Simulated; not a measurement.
## Geometry relaxation of C9H (part 1 of 3)

C9H (slab, 10 atoms in the cell), computed with DFT PBE+D3(BJ), scalar-relativistic, plane waves, PAW, no spin polarisation.

The structure derives from a Materials Project entry. The input holds or restrains some coordinates. It belongs to a series of runs on one base structure; here: CH put at a bridge C-C site.

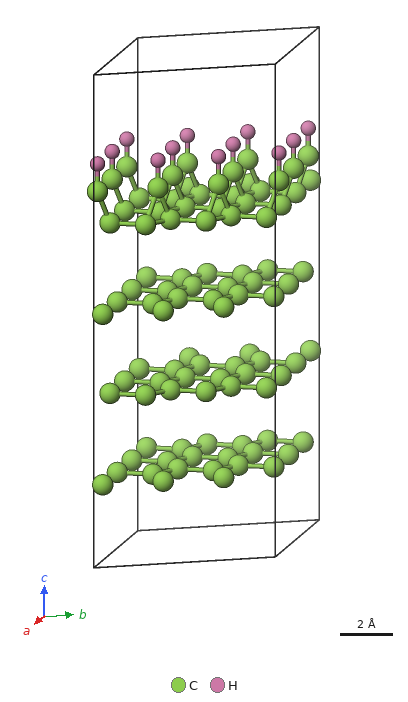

*The starting structure (ball-and-stick view of the 3 × 3 repeat of the cell, with the vacuum cut short, seen slightly off an axis). An atom can appear more than once, as a periodic image.*

Near neighbours in the periodic cell (some may lie outside the picture): C has 3 C at 1.42 Å; C has 4 C at 1.42 to 1.53 Å; C has 2 C at 1.53 Å and 1 H at 1.10 Å; H has 1 C at 1.10 Å.

**Input**
```yaml
crystal:
  lattice:
    - [2.4655379958, 0.0, 0.0]
    - [-1.2327689979, 2.1341461202, 0.0]
    - [0.0, 0.0, 30.2985170553]
  atoms:
    - { symbol: C, position: [0.0833101793, 0.1666203587, 0.2805417831] }
    - { symbol: C, position: [0.4166898206, 0.8333796413, 0.2805417831] }
    - { symbol: C, position: [0.5833101794, 0.1666203587, 0.3927430896] }
    - { symbol: C, position: [0.9166898206, 0.8333796413, 0.3927430896] }
    - { symbol: C, position: [0.0833101793, 0.1666203587, 0.5049416718] }
    - { symbol: C, position: [0.4166898206, 0.8333796413, 0.5049416718] }
    - { symbol: C, position: [0.5833101794, 0.1666203587, 0.6171429784] }
    - { symbol: C, position: [0.9166898206, 0.8333796413, 0.6171429784] }
    - { symbol: C, position: [0.75, 1.0, 0.6620296637] }
    - { symbol: H, position: [0.75, 1.0, 0.6983350709] }
basis:
  ecutwfc: 420
kpoints:
  mp_grid: { grid: [12, 12, 1] }
hamiltonian:
  xc: pbe
  dispersion: d3bj
scf:
  occupations: { method: gaussian, width: 0.1 }
output:
  forces: true
  eigenvalues: true
  write_density: true
  write_potential: true
  elf: true
  volumetric_format: npy
relax:
  adjacent_minimum: "off"
  f_tol: 0.03
  max_steps: 70
  constraints: [{ sites: [0, 1, 2, 3] }]
efield:
  axis: 3
  dipole_correction: true
  ramp_width: 0.04
```

Launch command:
```bash
dft run input.yaml --threads 2 --pin off --max-ram 5120MiB --backend cpu --events-out ev --progress --plain --runs-dir out
```

**The program's output**
```
Engine: dft, x86_64-unknown-linux-gnu
Pseudopotentials: kind: paw
Pseudopotential: C, paw, valence charge 4, recommended cutoff 420 eV (normal), C.paw
Pseudopotential: H, paw, valence charge 1, recommended cutoff 420 eV (normal), H.paw
Functional definition: PBE
  parameter kappa = 0.804
  parameter beta = 0.06672455060314922
  exchange = pbe_x(kappa = kappa, mu = beta*pi^2/3)
  correlation = pbe_c(beta = beta)
Crystal: 10 atoms, lattice volume = 159.425 Å³
Basis set: ecut = 420 eV, 2999 PW (Γ), exchange–correlation on 36×36×432 points (8 copies of the dense FFT grid, shifted against one another)
Bands: 29, of which v1, the nominal top of the filled ones, is band 19 counted from 1 (18 counted from 0)
Symmetry: 2 space group operations
Space group: P2 (ITA 3), of the structure as read, at distance tolerance 5.4e-5 Å
k-points: 74 of 144
Non-local potential: C, projectors of the file, l = 0: 2, l = 1: 2, l = 2: 1
Non-local potential: H, projectors of the file, l = 0: 2, l = 1: 1
PAW form: soft (Blöchl's): semilocal exchange-correlation on the pseudo side does not see the compensation charge
PAW one-centre angular grid: C, 110 points (default); XC on 64 Gauss nodes
PAW one-centre angular grid: H, 110 points (default); XC on 64 Gauss nodes
Initial density: superposition of atomic densities (neutral atoms: chi_scale 0, normalization atom), corrected by the library's trained network
Initial wavefunctions: pseudopotential atomic-orbital guess
Functional: x = pbe(κ = 0.804, μ = 0.2195149727645171), c = pbe(β = 0.06672455060314922)
SCF iter   1: F=—  HF=-2270.052018 eV  |F-HF|=—  |Δ(HF+E_count)|=         —  Δρ=1.02e-2  dr2=4.19e-1  ethr=1.77e-3  p=0.028 e·Å  D=3.22e-2 V/Å  ΔV_dip=-0.98 eV  dr2_dipole=2.26e-1  V_vac-E_F(+/−)=2.87/3.85 eV  ⟨swp⟩=8.4  Hψ=12566  notcnv=0  defer=53
efield: sawtooth ramp at fractional position 0.9694 (placed from the atoms, in the widest stretch of the axis that holds none; the zero of the levels goes with the place), width 0.0400; the density the first Hamiltonian is built on has a dipole p = 0.028 e·Å; the dipole correction subtracts the counter field D = 3.22e-2 V/Å, which shifts the + side's vacuum level by -0.98 eV against the − side's; the planar-averaged density in the ramp window peaks in size at 1.9e-5 e/Å³
preconditioner: auto → LDOS  [metal: Δε(μ)=0.026 eV  Ē_g=15.216 eV  σ=0.100 eV  W_gap=0.14  n_scr=20 (ndim 8)  ℏωp=17.9 eV  f_vac=0.492  D(μ)=1.13/eV (n_scr^D=10)  β→1.0]
SCF iter   2: F=—  HF=-2270.210791 eV  |F-HF|=—  |Δ(HF+E_count)|=   1.59e-1  Δρ=9.01e-3  dr2=5.90e0  ethr=1.13e-3  p=0.159 e·Å  D=1.81e-1 V/Å  ΔV_dip=-5.48 eV  dr2_dipole=5.89e0  V_vac-E_F(+/−)=0.27/5.74 eV  ⟨swp⟩=3.8  Hψ=4440  notcnv=0  defer=375  recentre
SCF iter   3: F=—  HF=-2270.013370 eV  |F-HF|=—  |Δ(HF+E_count)|=   1.97e-1  Δρ=6.28e-3  dr2=2.18e-1  ethr=1.13e-3  p=0.032 e·Å  D=3.68e-2 V/Å  ΔV_dip=-1.12 eV  dr2_dipole=1.36e-1  V_vac-E_F(+/−)=2.79/3.90 eV  ⟨swp⟩=3.1  Hψ=4220  notcnv=0  defer=283
SCF iter   4: F=—  HF=-2269.987361 eV  |F-HF|=—  |Δ(HF+E_count)|=   2.60e-2  Δρ=2.00e-3  dr2=6.92e-2  ethr=5.90e-4  p=0.070 e·Å  D=7.91e-2 V/Å  ΔV_dip=-2.40 eV  dr2_dipole=2.03e-2  V_vac-E_F(+/−)=1.94/4.34 eV  ⟨swp⟩=2.7  Hψ=3931  notcnv=0  defer=322
SCF iter   5: F=—  HF=-2269.979602 eV  |F-HF|=—  |Δ(HF+E_count)|=   7.76e-3  Δρ=5.35e-4  dr2=1.45e-3  ethr=1.87e-4  p=0.057 e·Å  D=6.47e-2 V/Å  ΔV_dip=-1.96 eV  dr2_dipole=1.41e-7  V_vac-E_F(+/−)=2.29/4.25 eV  ⟨swp⟩=2.1  Hψ=2069  notcnv=0  defer=315
SCF iter   6: F=—  HF=-2269.979725 eV  |F-HF|=—  |Δ(HF+E_count)|=   1.23e-4  Δρ=2.50e-4  dr2=1.86e-4  ethr=3.93e-6  p=0.056 e·Å  D=6.38e-2 V/Å  ΔV_dip=-1.93 eV  dr2_dipole=6.13e-5  V_vac-E_F(+/−)=2.31/4.24 eV  ⟨swp⟩=2.0  Hψ=3044  notcnv=0  defer=316
SCF iter   7: F=—  HF=-2269.979783 eV  |F-HF|=—  |Δ(HF+E_count)|=   5.80e-5  Δρ=1.15e-4  dr2=8.31e-5  ethr=5.03e-7  p=0.058 e·Å  D=6.53e-2 V/Å  ΔV_dip=-1.98 eV  dr2_dipole=6.96e-6  V_vac-E_F(+/−)=2.28/4.26 eV  ⟨swp⟩=2.0  Hψ=2693  notcnv=0  defer=316
SCF iter   8: F=—  HF=-2269.979788 eV  |F-HF|=—  |Δ(HF+E_count)|=   4.26e-6  Δρ=5.06e-5  dr2=2.53e-5  ethr=2.24e-7  p=0.058 e·Å  D=6.56e-2 V/Å  ΔV_dip=-1.99 eV  dr2_dipole=6.44e-6  V_vac-E_F(+/−)=2.26/4.25 eV  ⟨swp⟩=2.0  Hψ=2277  notcnv=0  defer=316
SCF iter   9: F=-2269.979790 eV  HF=-2269.979792 eV  |F-HF|=2.18e-6  |Δ(HF+E_count)|=   4.87e-6  Δρ=2.18e-5  dr2=4.62e-6  ethr=6.08e-8  p=0.058 e·Å  D=6.58e-2 V/Å  ΔV_dip=-1.99 eV  dr2_dipole=2.14e-6  V_vac-E_F(+/−)=2.25/4.25 eV  ⟨swp⟩=24.9  Hψ=22184  notcnv=0
SCF 1 converged in 9 iterations: F = -2269.979790 eV  dr2 = 4.62e-6
  Residual-converged pass: ⟨swp⟩=1.0  Hψ=2444  notcnv=0  max |occ|·‖R‖ = 7.0e-9 eV (tolerance 1.0e-8 eV)  dr2=4.62e-6  dr2_onsite=5.10e-9  max |Δocc| = 8.9e-10
  greatest PAW one-centre occupation: 0.675 electrons in one spin orbital (limit 2), on the C atom at site 7 (counted from 0), in its partial waves of l = 0
relax step   1: F+E_penalty+E_count = -2269.97979026 eV  Δ(F+E_penalty+E_count) = +0.000e0 eV  max|allowed force component| = 1.354e0 eV/Å  Δτ_max = 0.0000 Å  (9 SCF iters, dr2 threshold 2.25e-5 eV, accepted)
Initial density: handed on by an earlier stage of this run
Initial wavefunctions: those handed on with the density
SCF iter   1: F=—  HF=-2270.327340 eV  |F-HF|=—  |Δ(HF+E_count)|=         —  Δρ=2.67e-2  dr2=1.17e0  ethr=3.10e-3  p=0.058 e·Å  D=6.58e-2 V/Å  ΔV_dip=-1.99 eV  dr2_dipole=1.50e-2  V_vac-E_F(+/−)=2.42/4.42 eV  ⟨swp⟩=4.4  Hψ=8555  notcnv=0  defer=150
efield: sawtooth ramp at fractional position 0.9694 (handed on by an earlier solve), width 0.0400; the density the first Hamiltonian is built on has a dipole p = 0.058 e·Å; the dipole correction subtracts the counter field D = 6.58e-2 V/Å, which shifts the + side's vacuum level by -1.99 eV against the − side's; the planar-averaged density in the ramp window peaks in size at 1.9e-6 e/Å³
preconditioner: auto → LDOS  [insulator: Δε(μ)=0.145 eV  Ē_g=15.096 eV  σ=0.100 eV  W_gap=0.52  n_scr=20 (ndim 8)  ℏωp=17.9 eV  f_vac=0.502  D(μ)=0.88/eV (n_scr^D=8)  ε∞_Penn≈2.4  β→1.0]
SCF iter   2: F=—  HF=-2270.701155 eV  |F-HF|=—  |Δ(HF+E_count)|=   3.74e-1  Δρ=1.84e-2  dr2=4.10e0  ethr=3.10e-3  p=0.124 e·Å  D=1.41e-1 V/Å  ΔV_dip=-4.27 eV  dr2_dipole=7.08e-1  V_vac-E_F(+/−)=0.15/4.42 eV  ⟨swp⟩=3.3  Hψ=4847  notcnv=0  defer=345  recentre
SCF iter   3: F=—  HF=-2270.066001 eV  |F-HF|=—  |Δ(HF+E_count)|=   6.35e-1  Δρ=8.36e-3  dr2=7.55e-2  ethr=3.10e-3  p=0.066 e·Å  D=7.48e-2 V/Å  ΔV_dip=-2.27 eV  dr2_dipole=1.02e-2  V_vac-E_F(+/−)=1.92/4.18 eV  ⟨swp⟩=3.4  Hψ=4565  notcnv=0  defer=298
SCF iter   4: F=—  HF=-2270.053698 eV  |F-HF|=—  |Δ(HF+E_count)|=   1.23e-2  Δρ=1.55e-3  dr2=1.36e-2  ethr=2.04e-4  p=0.071 e·Å  D=8.08e-2 V/Å  ΔV_dip=-2.45 eV  dr2_dipole=4.37e-5  V_vac-E_F(+/−)=1.78/4.23 eV  ⟨swp⟩=2.1  Hψ=3692  notcnv=0  defer=317
SCF iter   5: F=—  HF=-2270.050987 eV  |F-HF|=—  |Δ(HF+E_count)|=   2.71e-3  Δρ=4.44e-4  dr2=1.05e-3  ethr=3.67e-5  p=0.072 e·Å  D=8.20e-2 V/Å  ΔV_dip=-2.48 eV  dr2_dipole=1.13e-4  V_vac-E_F(+/−)=1.75/4.24 eV  ⟨swp⟩=2.0  Hψ=3203  notcnv=0  defer=333
SCF iter   6: F=—  HF=-2270.050836 eV  |F-HF|=—  |Δ(HF+E_count)|=   1.51e-4  Δρ=1.52e-4  dr2=8.16e-5  ethr=2.82e-6  p=0.072 e·Å  D=8.23e-2 V/Å  ΔV_dip=-2.49 eV  dr2_dipole=2.36e-6  V_vac-E_F(+/−)=1.74/4.24 eV  ⟨swp⟩=2.0  Hψ=3214  notcnv=0  defer=336
SCF iter   7: F=-2270.050842 eV  HF=-2270.050838 eV  |F-HF|=4.00e-6  |Δ(HF+E_count)|=   2.49e-6  Δρ=5.77e-5  dr2=6.06e-6  ethr=2.21e-7  p=0.073 e·Å  D=8.26e-2 V/Å  ΔV_dip=-2.50 eV  dr2_dipole=2.59e-7  V_vac-E_F(+/−)=1.74/4.24 eV  ⟨swp⟩=24.9  Hψ=25498  notcnv=0
SCF 2 converged in 7 iterations: F = -2270.050842 eV  dr2 = 6.06e-6
  greatest PAW one-centre occupation: 0.677 electrons in one spin orbital (limit 2), on the C atom at site 7 (counted from 0), in its partial waves of l = 0
relax step   2: F+E_penalty+E_count = -2270.05084203 eV  Δ(F+E_penalty+E_count) = -7.105e-2 eV  max|allowed force component| = 1.275e0 eV/Å  Δτ_max = 0.1950 Å  (7 SCF iters, dr2 threshold 1.00e-4 eV, accepted)
iter 1 solved again at ethr=1.75e-3 eV; its pass at ethr=3.10e-3 eV (dr2=6.49e-1 eV) is discarded
SCF iter   1: F=—  HF=-2270.249390 eV  |F-HF|=—  |Δ(HF+E_count)|=         —  Δρ=1.70e-2  dr2=6.53e-1  ethr=1.75e-3  p=0.073 e·Å  D=8.26e-2 V/Å  ΔV_dip=-2.50 eV  dr2_dipole=1.05e-1  V_vac-E_F(+/−)=2.27/4.77 eV  ⟨swp⟩=1.0  Hψ=9297  notcnv=0  defer=255
efield: sawtooth ramp at fractional position 0.9694 (handed on by an earlier solve), width 0.0400; the density the first Hamiltonian is built on has a dipole p = 0.073 e·Å; the dipole correction subtracts the counter field D = 8.26e-2 V/Å, which shifts the + side's vacuum level by -2.50 eV against the − side's; the planar-averaged density in the ramp window peaks in size at 3.7e-6 e/Å³
preconditioner: auto → LDOS  [metal: Δε(μ)=0.004 eV  Ē_g=15.140 eV  σ=0.100 eV  W_gap=0.02  n_scr=20 (ndim 8)  ℏωp=17.9 eV  f_vac=0.501  D(μ)=1.04/eV (n_scr^D=10)  β→1.0]
SCF iter   2: F=—  HF=-2277.060568 eV  |F-HF|=—  |Δ(HF+E_count)|=    6.81e0  Δρ=7.38e-2  dr2=3.84e2  ethr=1.75e-3  p=-0.146 e·Å  D=-1.66e-1 V/Å  ΔV_dip=5.02 eV  dr2_dipole=3.02e2  V_vac-E_F(+/−)=4.01/-1.01 eV  ⟨swp⟩=5.5  Hψ=6750  notcnv=0  defer=323  recentre
SCF iter   3: F=—  HF=-2270.219564 eV  |F-HF|=—  |Δ(HF+E_count)|=    6.84e0  Δρ=1.53e-2  dr2=5.67e-1  ethr=1.75e-3  p=0.075 e·Å  D=8.54e-2 V/Å  ΔV_dip=-2.59 eV  dr2_dipole=1.14e-1  V_vac-E_F(+/−)=2.16/4.74 eV  ⟨swp⟩=3.6  Hψ=4773  notcnv=0  defer=335
SCF iter   4: F=—  HF=-2270.175046 eV  |F-HF|=—  |Δ(HF+E_count)|=   4.45e-2  Δρ=1.21e-2  dr2=4.11e-1  ethr=1.53e-3  p=0.084 e·Å  D=9.56e-2 V/Å  ΔV_dip=-2.90 eV  dr2_dipole=1.12e-1  V_vac-E_F(+/−)=1.97/4.87 eV  ⟨swp⟩=1.5  Hψ=2900  notcnv=0  defer=305
SCF iter   5: F=—  HF=-2270.128210 eV  |F-HF|=—  |Δ(HF+E_count)|=   4.68e-2  Δρ=7.13e-3  dr2=6.47e-2  ethr=1.11e-3  p=0.087 e·Å  D=9.83e-2 V/Å  ΔV_dip=-2.98 eV  dr2_dipole=5.56e-3  V_vac-E_F(+/−)=1.71/4.69 eV  ⟨swp⟩=2.1  Hψ=2550  notcnv=0  defer=319
SCF iter   6: F=—  HF=-2270.115197 eV  |F-HF|=—  |Δ(HF+E_count)|=   1.30e-2  Δρ=1.58e-3  dr2=1.50e-2  ethr=1.75e-4  p=0.090 e·Å  D=1.02e-1 V/Å  ΔV_dip=-3.10 eV  dr2_dipole=3.92e-3  V_vac-E_F(+/−)=1.36/4.46 eV  ⟨swp⟩=2.1  Hψ=3418  notcnv=0  defer=335
SCF iter   7: F=—  HF=-2270.114891 eV  |F-HF|=—  |Δ(HF+E_count)|=   3.05e-4  Δρ=5.96e-4  dr2=1.93e-3  ethr=4.07e-5  p=0.085 e·Å  D=9.61e-2 V/Å  ΔV_dip=-2.91 eV  dr2_dipole=2.78e-4  V_vac-E_F(+/−)=1.36/4.27 eV  ⟨swp⟩=1.5  Hψ=2192  notcnv=0  defer=335
SCF iter   8: F=—  HF=-2270.114767 eV  |F-HF|=—  |Δ(HF+E_count)|=   1.24e-4  Δρ=2.44e-4  dr2=1.33e-4  ethr=5.23e-6  p=0.084 e·Å  D=9.58e-2 V/Å  ΔV_dip=-2.90 eV  dr2_dipole=2.92e-6  V_vac-E_F(+/−)=1.35/4.25 eV  ⟨swp⟩=1.2  Hψ=2030  notcnv=0  defer=336
SCF iter   9: F=-2270.114765 eV  HF=-2270.114780 eV  |F-HF|=1.47e-5  |Δ(HF+E_count)|=   1.26e-5  Δρ=6.60e-5  dr2=1.91e-5  ethr=2.70e-7  p=0.085 e·Å  D=9.69e-2 V/Å  ΔV_dip=-2.94 eV  dr2_dipole=3.38e-6  V_vac-E_F(+/−)=1.34/4.28 eV  ⟨swp⟩=21.9  Hψ=24911  notcnv=0
SCF 3 converged in 9 iterations: F = -2270.114765 eV  dr2 = 1.91e-5
  greatest PAW one-centre occupation: 0.680 electrons in one spin orbital (limit 2), on the C atom at site 7 (counted from 0), in its partial waves of l = 0
relax step   3: F+E_penalty+E_count = -2270.11476513 eV  Δ(F+E_penalty+E_count) = -6.392e-2 eV  max|allowed force component| = 5.768e-1 eV/Å  Δτ_max = 0.1063 Å  (9 SCF iters, dr2 threshold 1.00e-4 eV, accepted)
SCF iter   1: F=—  HF=-2270.132890 eV  |F-HF|=—  |Δ(HF+E_count)|=         —  Δρ=5.77e-3  dr2=4.87e-2  ethr=2.52e-3  p=0.085 e·Å  D=9.69e-2 V/Å  ΔV_dip=-2.94 eV  dr2_dipole=3.73e-3  V_vac-E_F(+/−)=1.32/4.25 eV  ⟨swp⟩=2.6  Hψ=5207  notcnv=0  defer=319
efield: sawtooth ramp at fractional position 0.9694 (handed on by an earlier solve), width 0.0400; the density the first Hamiltonian is built on has a dipole p = 0.085 e·Å; the dipole correction subtracts the counter field D = 9.69e-2 V/Å, which shifts the + side's vacuum level by -2.94 eV against the − side's; the planar-averaged density in the ramp window peaks in size at 2.8e-6 e/Å³
preconditioner: auto → LDOS  [metal: Δε(μ)=0.010 eV  Ē_g=15.028 eV  σ=0.100 eV  W_gap=0.06  n_scr=20 (ndim 8)  ℏωp=17.9 eV  f_vac=0.500  D(μ)=1.52/eV (n_scr^D=12)  β→1.0]
SCF iter   2: F=—  HF=-2270.141245 eV  |F-HF|=—  |Δ(HF+E_count)|=   8.35e-3  Δρ=3.61e-3  dr2=8.25e-2  ethr=1.32e-4  p=0.085 e·Å  D=9.68e-2 V/Å  ΔV_dip=-2.93 eV  dr2_dipole=1.56e-3  V_vac-E_F(+/−)=1.35/4.28 eV  ⟨swp⟩=2.4  Hψ=4415  notcnv=0  defer=341
SCF iter   3: F=—  HF=-2270.121269 eV  |F-HF|=—  |Δ(HF+E_count)|=   2.00e-2  Δρ=8.92e-4  dr2=6.58e-3  ethr=1.32e-4  p=0.086 e·Å  D=9.82e-2 V/Å  ΔV_dip=-2.97 eV  dr2_dipole=1.97e-4  V_vac-E_F(+/−)=1.33/4.31 eV  ⟨swp⟩=2.2  Hψ=3233  notcnv=0  defer=341
SCF iter   4: F=—  HF=-2270.119784 eV  |F-HF|=—  |Δ(HF+E_count)|=   1.49e-3  Δρ=2.58e-4  dr2=2.56e-4  ethr=1.78e-5  p=0.086 e·Å  D=9.71e-2 V/Å  ΔV_dip=-2.94 eV  dr2_dipole=7.82e-5  V_vac-E_F(+/−)=1.33/4.27 eV  ⟨swp⟩=2.0  Hψ=2792  notcnv=0  defer=342
SCF iter   5: F=—  HF=-2270.119769 eV  |F-HF|=—  |Δ(HF+E_count)|=   1.46e-5  Δρ=1.46e-4  dr2=8.03e-5  ethr=6.93e-7  p=0.086 e·Å  D=9.73e-2 V/Å  ΔV_dip=-2.95 eV  dr2_dipole=1.15e-5  V_vac-E_F(+/−)=1.33/4.28 eV  ⟨swp⟩=2.0  Hψ=2606  notcnv=0  defer=342
SCF iter   6: F=-2270.119762 eV  HF=-2270.119773 eV  |F-HF|=1.09e-5  |Δ(HF+E_count)|=   4.00e-6  Δρ=8.85e-5  dr2=2.17e-5  ethr=1.84e-7  p=0.086 e·Å  D=9.74e-2 V/Å  ΔV_dip=-2.95 eV  dr2_dipole=1.84e-6  V_vac-E_F(+/−)=1.33/4.28 eV  ⟨swp⟩=21.1  Hψ=24088  notcnv=0
SCF 4 converged in 6 iterations: F = -2270.119762 eV  dr2 = 2.17e-5
  Residual-converged pass: ⟨swp⟩=1.0  Hψ=2445  notcnv=0  max |occ|·‖R‖ = 7.0e-9 eV (tolerance 1.0e-8 eV)  dr2=2.17e-5  dr2_onsite=1.27e-7  max |Δocc| = 8.5e-11
relax step   4: F+E_penalty+E_count = -2270.11976226 eV  Δ(F+E_penalty+E_count) = -4.997e-3 eV  max|allowed force component| = 2.176e-1 eV/Å  Δτ_max = 0.0441 Å  (6 SCF iters, dr2 threshold 6.81e-5 eV, accepted)
```

Cost: the PBE+D3(BJ) relaxation behind this (10 atoms in its input) needed 1.7 min of wall time on 2 threads of Intel Xeon Platinum 8259CL (Skylake/Cascade Lake), with a peak memory of 0.64 GiB. The host was shared, so the time is rough. The program was a development build.
